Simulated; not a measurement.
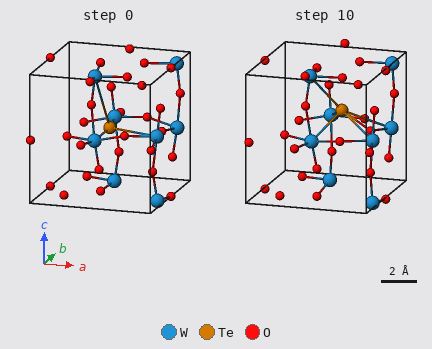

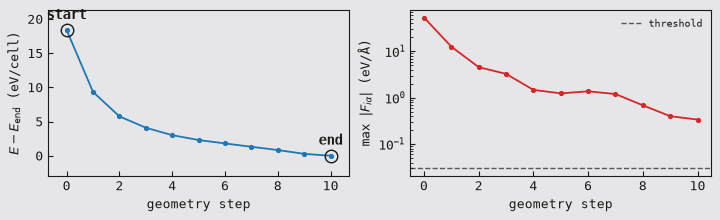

First and last geometry of a relaxation of a defect cell of composition TeW₈O₂₃, with the history of the run. Style: ball-and-stick. Shown: the cell of the calculation, reduced to other axes (origin shifted), slightly off an axis. Lengths and directions refer to the drawn axes.

The calculation used DFT, PBE, plane-wave PAW, default files, scalar-relativistic. Set-up: plane-wave cutoff 420 eV; k-point mesh 3 × 3 × 3; occupations fermi dirac; smearing width 0.01 eV; no spin polarisation; atoms relaxed in a fixed cell; force threshold 0.03 eV/Å; at most 40 steps.

Did the run converge, and what did it change?

Answer. The run was cut off at its time limit before the relaxation converged, so the last structure is only a point on the way. The energy falls by 18.385 eV per cell of the calculation in 10 geometry steps. Largest force component: 54 eV/Å at the start, 0.34 eV/Å at the end. The Te atom moves most: 1.49 Å along [1 0 1]. Largest moves by element: Te 1.49 Å, O 0.42 Å, W 0.38 Å. The lattice vectors keep their values. Near-neighbour distances that change, for instance: O–Te 3.121 → 2.067 Å, O–Te 2.636 → 3.621 Å, O–Te 2.728 → 3.706 Å, O–Te 2.792 → 3.714 Å. New near contacts form: O–Te (3.12 → 2.07 Å). Bond angles that change, for instance: W–Te–W 162.9° → 97.0°, Te–W–O 100.3° → 76.1°, Te–W–O 166.5° → 142.4°. Cost: 37 min on 1 thread of Arm Neoverse V1, on a shared host, peak memory 1.2 GiB.

Limits of the set-up: the periodic images lie only 7.4 Å apart, so the values are limited by the cell's size.
